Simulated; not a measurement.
## Geometry relaxation, with input and output: Ta3N (part 2 of 2)

Continued. System: Ta3N (4 atoms in the cell). Method: DFT PBE, scalar-relativistic, plane waves, PAW, no spin polarisation; cutoff 420 eV, 18×18×6 k-mesh, Gaussian smearing of 0.1 eV. The structure derives from a Materials Project entry.

**Log, continued**
```
relax step   7: F+E_penalty+E_count = -30182.58788092 eV  Δ(F+E_penalty+E_count) = -2.167e-5 eV  max|allowed force component| = 7.261e-5 eV/Å  Δτ_max = 0.0003 Å  P = -0.000 GPa  Ω = 59.764 Å³  energy of the carried Pulay correction = +1.771e-5 eV  (6 SCF iters, dr2 threshold 7.88e-9 eV, accepted)
iter 1 solved again at ethr=7.47e-8 eV; its pass at ethr=3.10e-3 eV (dr2=3.29e-5 eV) is discarded
SCF iter   1: F=—  HF=-30182.587859 eV  |F-HF|=—  |Δ(HF+E_count)|=         —  Δρ=1.48e-6  dr2=3.17e-10  ethr=7.47e-8  ⟨swp⟩=3.1  Hψ=36599  notcnv=0
eigensolver tolerance schedule: the retry pair's looser diagonalisation over-reported the residual by 103849.58 of it (diagonalisation noise at an unbounded share of the residual, at the tolerance the schedule requests for it); recorded, not acted on — ethr = c·dr2/N_el stays at c = 1.0e-1
SCF iter   2: F=—  HF=-30182.587871 eV  |F-HF|=—  |Δ(HF+E_count)|=   1.23e-5  Δρ=6.39e-7  dr2=4.21e-11  ethr=1.00e-12  ⟨swp⟩=3.7  Hψ=14972  notcnv=0
iter 3 did not close the SCF: its close was put off for the readings that it lacked (scf_convergence_deferred on its scf_iter line)
SCF iter   3: F=-30182.587871 eV  HF=-30182.587871 eV  |F-HF|=2.55e-11  |Δ(HF+E_count)|=  6.18e-11  Δρ=3.29e-7  dr2=1.34e-11  ethr=1.00e-12  ⟨swp⟩=1.0  Hψ=5454  notcnv=0
iter 4 did not close the SCF: its close was put off for the readings that it lacked (scf_convergence_deferred on its scf_iter line)
SCF iter   4: F=-30182.587871 eV  HF=-30182.587871 eV  |F-HF|=1.09e-11  |Δ(HF+E_count)|=  2.55e-11  Δρ=2.25e-8  dr2=3.88e-13  ethr=1.00e-12  ⟨swp⟩=1.0  Hψ=5454  notcnv=0
iter 5 did not close the SCF: its close was put off for the readings that it lacked (scf_convergence_deferred on its scf_iter line)
SCF iter   5: F=-30182.587871 eV  HF=-30182.587871 eV  |F-HF|=1.09e-11  |Δ(HF+E_count)|=  3.64e-12  Δρ=6.68e-9  dr2=3.73e-14  ethr=1.00e-12  ⟨swp⟩=1.0  Hψ=5454  notcnv=0
iter 6 did not close the SCF: its close was put off for the readings that it lacked (scf_convergence_deferred on its scf_iter line)
SCF iter   6: F=-30182.587871 eV  HF=-30182.587871 eV  |F-HF|=3.64e-12  |Δ(HF+E_count)|=  1.09e-11  Δρ=2.96e-9  dr2=2.23e-15  ethr=1.00e-12  ⟨swp⟩=1.0  Hψ=5454  notcnv=0
SCF iter   7: F=-30182.587871 eV  HF=-30182.587871 eV  |F-HF|=0.00e0  |Δ(HF+E_count)|=    0.00e0  Δρ=1.30e-9  dr2=7.45e-16  ethr=1.00e-12  ⟨swp⟩=1.0  Hψ=11723  notcnv=0
SCF 8 converged in 7 iterations: F = -30182.587871 eV  dr2 = 7.45e-16
relax step   8: F+E_penalty+E_count = -30182.58787141 eV  Δ(F+E_penalty+E_count) = +9.517e-6 eV  max|allowed force component| = 6.952e-5 eV/Å  Δτ_max = 0.0000 Å  P = -0.001 GPa  Ω = 59.764 Å³  stress off target by 1.58e-3 GPa  SCF on the basis re-selected at this cell (its energy is not comparable with the rows above)  (7 SCF iters)
```

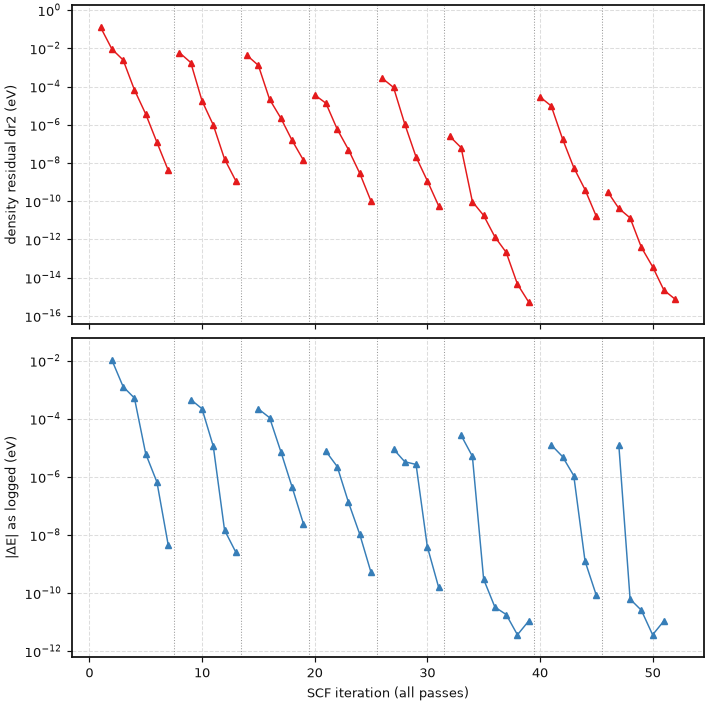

**Figure 1.** Convergence of the self-consistent field: density residual dr2 and size of the energy change against the SCF iteration. The dotted lines part the SCF passes of the relaxation: geometry steps, rejected trials and re-solves on a re-selected basis. The 8 passes take 6 to 8 iterations each, 52 in all.

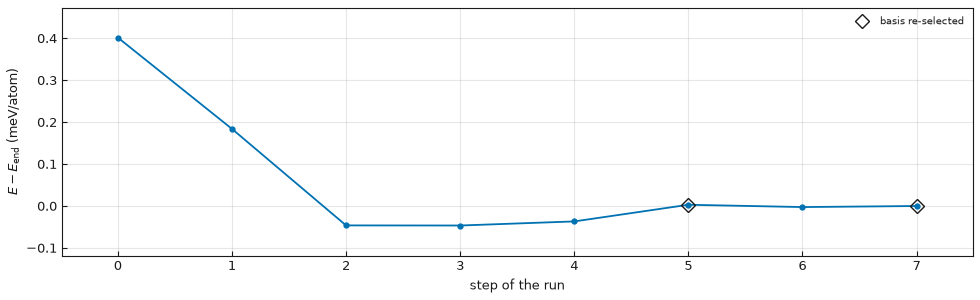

**Figure 2.** Progress of the relaxation, step by step (the first geometry is step 0 here and step 1 in the log). After 5 geometry steps the energy has fallen by 0.4 meV per atom. The largest force component goes from 0.11 to under 0.0001 eV/Å. Pressure: −0.68 GPa at the start and 0.00 GPa at the end. No atom moves by more than 0.005 Å relative to the cell. The volume changes by −0.2 %, with a = b 3.032 → 3.022 Å (−0.3 %), c 7.524 → 7.558 Å (+0.4 %). Among the contacts that change: Ta1–Ta1 3.032 → 3.022 Å, Ta1–Ta2 3.014 → 3.021 Å. The space group stays P-3m1 (No. 164). The energy change given includes the shifts at the re-selections in mid-walk, which come without any move. A last SCF at the same geometry on a re-selected plane-wave basis shifts the energy by +0.0 meV per atom. (Atoms are counted from 1 in the order of the input.)

```
basis re-selected at this cell: Δ(F+E_penalty+E_count) = +9.517e-6 eV, ΔP = -0.000 GPa vs the last step (what re-selecting the basis moved, of the pressure what is left beyond the Pulay correction that the steps carried, after the strain that the cell walked since its last selection, with what the two solves' SCF thresholds leave and, on support functions, any second-order correction that the steps lacked; it is no measure of the basis error at this ecutwfc). This SCF's stress stands 1.58e-3 GPa from its target on what of the cell is left free (relax.cell.stress_tol is 5.00e-2 GPa) and its largest allowed force component is 6.95e-5 eV/Å (relax.f_tol is 5.00e-3 eV/Å): within both
SCF converged after 7 iterations
Free energy (F): -30182.587871 eV
Harris-Foulkes:  -30182.587871 eV  (|F-HF|=0.00e0)
Internal energy: -30182.570408 eV  (E = F + TS)
E sigma→0 (E₀):  -30182.579140 eV
Entropy (-TS):   -0.017463 eV (-4.366 meV/atom)
Fermi energy:    18.909878 eV
--- Per-component energies (eV) ---
  E_band       = -298.355511
  E_kinetic    = 1228.966874
  E_local      = -1893.923758  (includes V_loc(G=0)·N_el)
  E_nonlocal   = 87.493453
  E_hartree    = 663.025423
  E_xc         = -715.959700
  E_vxc        = -689.224758  (∫ρ·V_xc dr)
  E_paw        = -25316.808304  (= ΣΔE_a)
  E_vpaw       = -357.718701  (= ΣTr[D̂ρ^β])
  E_aug_tail   = 0.000533  (compensation charges beyond the density's cutoff)
  E_ewald      = -4235.364929
  E_smearing   = -0.017463  (= −TS)
  E_closure    = 0.000000  (closes the sum)
  Σ components = -30182.587871   (vs F -30182.587871, Δ=0.00e0)
--- Forces (eV/Å), atoms counted from 1 ---
  atom   1  Ta     0.00000000     0.00000000     0.00000000
  atom   2  Ta     0.00000000     0.00000000     0.00006952
  atom   3  Ta    -0.00000000    -0.00000000    -0.00006952
  atom   4  N      0.00000000     0.00000000     0.00000000
  max |Σ_I F_I| component: 2.78e-17 eV/Å
--- Stress (GPa, compression-positive) ---
       -0.001584       0.000000      -0.000000
        0.000000      -0.001584      -0.000000
       -0.000000      -0.000000       0.001516
  P = ⅓ Tr σ = -0.0006 GPa (-0.006 kbar)
--- Band table (eV; the first three rows and the last of 202) ---
  k-point 0: bands = ["-49.3687", "-49.3425", "-48.7942", "-16.2158", "-15.9217", "-15.5788", "-15.5788", "-15.5508", "-15.5508", "-15.1348", "-14.9449", "-14.9449", "1.8050", "10.3868", "12.1575", "13.5159", "13.5159", "15.3309", "17.4701", "18.4762", "18.4762", "18.5355", "19.2323", "19.2323", "19.8148", "20.7700", "20.7700"]
  k-point 1: bands = ["-49.3685", "-49.3428", "-48.7942", "-16.2425", "-15.8805", "-15.5795", "-15.5795", "-15.5500", "-15.5500", "-15.1496", "-14.9449", "-14.9449", "1.8093", "10.3026", "12.2972", "13.5149", "13.5149", "15.2913", "17.4477", "18.3729", "18.5193", "18.5193", "19.2867", "19.2867", "19.8988", "20.6148", "20.6148"]
  k-point 2: bands = ["-49.3679", "-49.3434", "-48.7942", "-16.2836", "-15.8073", "-15.5807", "-15.5807", "-15.5487", "-15.5487", "-15.1823", "-14.9450", "-14.9450", "1.8179", "10.1582", "12.5656", "13.5121", "13.5121", "15.1888", "17.4772", "18.0282", "18.6179", "18.6179", "19.4131", "19.4131", "20.0317", "20.3454", "20.3454"]
  k-point 201: bands = ["-49.2963", "-49.2963", "-48.7400", "-16.2234", "-16.1232", "-16.1232", "-16.0448", "-15.8092", "-15.8092", "-15.3875", "-15.3875", "-15.1486", "2.7498", "11.6445", "11.6445", "12.7348", "16.4197", "16.4197", "16.5156", "17.4890", "17.4890", "17.5052", "19.3432", "19.3432", "21.9381", "21.9381", "23.5118"]
--- Relaxed structure (6 steps of the walk, 6 accepted, 2 SCFs on fresh bases) ---
  F+E_penalty+E_count = -30182.58787141 eV   max|allowed force component| = 6.952e-5 eV/Å   (the final SCF, on the basis selected at the relaxed cell)
  cell:  # Å, volume = 59.7638 Å³
    - [3.021774825477159, 2.8768028409246506e-11, 1.9432510521302205e-19]
    - [-1.5108874127634933, 2.616933763365124, -1.9432510521193573e-19]
    - [4.821968034026831e-19, -2.783964542376783e-19, 7.557588187322889]
  atoms:
    - { symbol: Ta, position: [-4.2731570641091795e-34, -1.8055593228630336e-35, 0.5] }
    - { symbol: Ta, position: [0.33333333333333337, 0.6666666666666667, 0.17359505471807302] }
    - { symbol: Ta, position: [0.6666666666666667, 0.3333333333333334, 0.8264049452819269] }
    - { symbol: N, position: [-1.652993031221275e-34, -1.4668259023856337e-34, 2.8819309709153505e-20] }
```

**Trajectory as extended XYZ (Å, eV, eV/Å), 8 frames, from step=1 to step=8**
```
4
Lattice="3.0322 0.0000 0.0000 -1.5161 2.6260 0.0000 0.0000 0.0000 7.5241" Properties=species:S:1:pos:R:3:forces:R:3 step=1 energy=-30182.58626 pressure_GPa=-0.68
Ta    0.0000    0.0000    3.7621    0.0000   0.0000   0.0000
Ta    0.0000    1.7507    1.3087    0.0000   0.0000  -0.1143
Ta    1.5161    0.8753    6.2155    0.0000   0.0000   0.1143
N     0.0000    0.0000    0.0000    0.0000   0.0000   0.0000
4
Lattice="3.0184 0.0000 0.0000 -1.5092 2.6140 0.0000 0.0000 0.0000 7.5735" Properties=species:S:1:pos:R:3:forces:R:3 step=2 energy=-30182.58714 pressure_GPa=0.23
Ta    0.0000    0.0000    3.7867    0.0000   0.0000   0.0000
Ta    0.0000    1.7426    1.3094    0.0000   0.0000   0.1152
Ta    1.5092    0.8713    6.2641    0.0000   0.0000  -0.1152
N     0.0000    0.0000    0.0000    0.0000   0.0000   0.0000
4
Lattice="3.0222 0.0000 0.0000 -1.5111 2.6173 0.0000 0.0000 0.0000 7.5502" Properties=species:S:1:pos:R:3:forces:R:3 step=3 energy=-30182.58806 pressure_GPa=0.19
Ta    0.0000    0.0000    3.7751    0.0000   0.0000   0.0000
Ta    0.0000    1.7449    1.3105    0.0000   0.0000   0.0002
Ta    1.5111    0.8724    6.2397    0.0000   0.0000  -0.0002
N     0.0000    0.0000    0.0000    0.0000   0.0000   0.0000
4
Lattice="3.0215 0.0000 0.0000 -1.5108 2.6167 0.0000 0.0000 0.0000 7.5555" Properties=species:S:1:pos:R:3:forces:R:3 step=4 energy=-30182.58806 pressure_GPa=0.09
Ta    0.0000    0.0000    3.7778    0.0000   0.0000   0.0000
Ta    0.0000    1.7445    1.3122    0.0000   0.0000  -0.0092
Ta    1.5108    0.8722    6.2433    0.0000   0.0000   0.0092
N     0.0000    0.0000    0.0000    0.0000   0.0000   0.0000
4
Lattice="3.0224 0.0000 0.0000 -1.5112 2.6175 0.0000 0.0000 0.0000 7.5561" Properties=species:S:1:pos:R:3:forces:R:3 step=5 energy=-30182.58802 pressure_GPa=-0.04
Ta    0.0000    0.0000    3.7780    0.0000   0.0000   0.0000
Ta    0.0000    1.7450    1.3114    0.0000   0.0000   0.0008
Ta    1.5112    0.8725    6.2447    0.0000   0.0000  -0.0008
N     0.0000    0.0000    0.0000    0.0000   0.0000   0.0000
4
Lattice="3.0224 0.0000 0.0000 -1.5112 2.6175 0.0000 0.0000 0.0000 7.5561" Properties=species:S:1:pos:R:3:forces:R:3 step=6 energy=-30182.58786 pressure_GPa=-0.05
Ta    0.0000    0.0000    3.7780    0.0000   0.0000   0.0000
Ta    0.0000    1.7450    1.3114    0.0000   0.0000   0.0008
Ta    1.5112    0.8725    6.2447    0.0000   0.0000  -0.0008
N     0.0000    0.0000    0.0000    0.0000   0.0000   0.0000
4
Lattice="3.0218 0.0000 0.0000 -1.5109 2.6169 0.0000 0.0000 0.0000 7.5576" Properties=species:S:1:pos:R:3:forces:R:3 step=7 energy=-30182.58788 pressure_GPa=-0.00
Ta    0.0000    0.0000    3.7788    0.0000   0.0000   0.0000
Ta    0.0000    1.7446    1.3120    0.0000   0.0000   0.0001
Ta    1.5109    0.8723    6.2456    0.0000   0.0000  -0.0001
N     0.0000    0.0000    0.0000    0.0000   0.0000   0.0000
4
Lattice="3.0218 0.0000 0.0000 -1.5109 2.6169 0.0000 0.0000 0.0000 7.5576" Properties=species:S:1:pos:R:3:forces:R:3 step=8 energy=-30182.58787 pressure_GPa=-0.00
Ta    0.0000    0.0000    3.7788    0.0000   0.0000   0.0000
Ta    0.0000    1.7446    1.3120    0.0000   0.0000   0.0001
Ta    1.5109    0.8723    6.2456    0.0000   0.0000  -0.0001
N     0.0000    0.0000    0.0000    0.0000   0.0000   0.0000
```

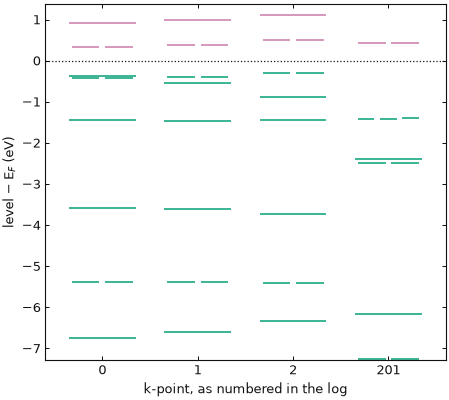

**Figure 3.** Kohn–Sham levels near the Fermi level (dotted) at the few k-points that the log prints; levels within 0.02 eV of each other stand side by side. The system is metallic on the full mesh.

The run was set up as follows.

**Input**
```yaml
crystal:
  lattice:
    - [3.0322239879, 0.0, 0.0]
    - [-1.516111994, 2.6259830035, 0.0]
    - [0.0, 0.0, 7.524137]
  atoms:
    - { symbol: Ta, position: [0.0, 0.0, 0.5] }
    - { symbol: Ta, position: [0.33333333, 0.66666667, 0.17393] }
    - { symbol: Ta, position: [0.66666667, 0.33333333, 0.82607] }
    - { symbol: "N", position: [0.0, 0.0, 0.0] }
basis:
  ecutwfc: 420
kpoints:
  mp_grid: { grid: [18, 18, 6] }
hamiltonian:
  xc: pbe
scf:
  occupations: { method: gaussian, width: 0.1 }
output:
  forces: true
  stress: true
  eigenvalues: true
relax:
  adjacent_minimum: "off"
  f_tol: 0.005
  max_steps: 80
  cell: { stress_tol: 0.05 }
```

Command:
```bash
dft run input.yaml --threads 1 --pin off --max-ram 2560MiB --backend cpu --events-out ev --progress --plain --runs-dir out
```

**Summary**

```json
{"quantity": "outcome", "value": "converged"}
{"quantity": "space group (tolerance 0.01 Å)", "value": "P-3m1 (164)"}
{"quantity": "electrons treated", "value": "44"}
{"quantity": "free energy", "value": "−30182.5879 eV"}
{"quantity": "Fermi energy", "value": "18.910 eV"}
{"quantity": "gap on the k-point mesh", "value": "none (metallic)"}
{"quantity": "pressure", "value": "0.00 GPa"}
{"quantity": "final volume", "value": "59.76 Å³"}
{"quantity": "largest force (length of the vector) at the end", "value": "under 0.001 eV/Å"}
{"quantity": "final cell", "value": "a = 3.022 Å, b = 3.022 Å, c = 7.558 Å, α = 90.00°, β = 90.00°, γ = 120.00°"}
{"quantity": "hardware", "value": "1 thread of AMD EPYC (Zen 5), 32 GiB of memory available, shared host"}
{"quantity": "wall time", "value": "35 s"}
{"quantity": "peak memory", "value": "0.57 GiB"}
```

**Notes**

Spin–orbit coupling is left out, which matters for Ta.
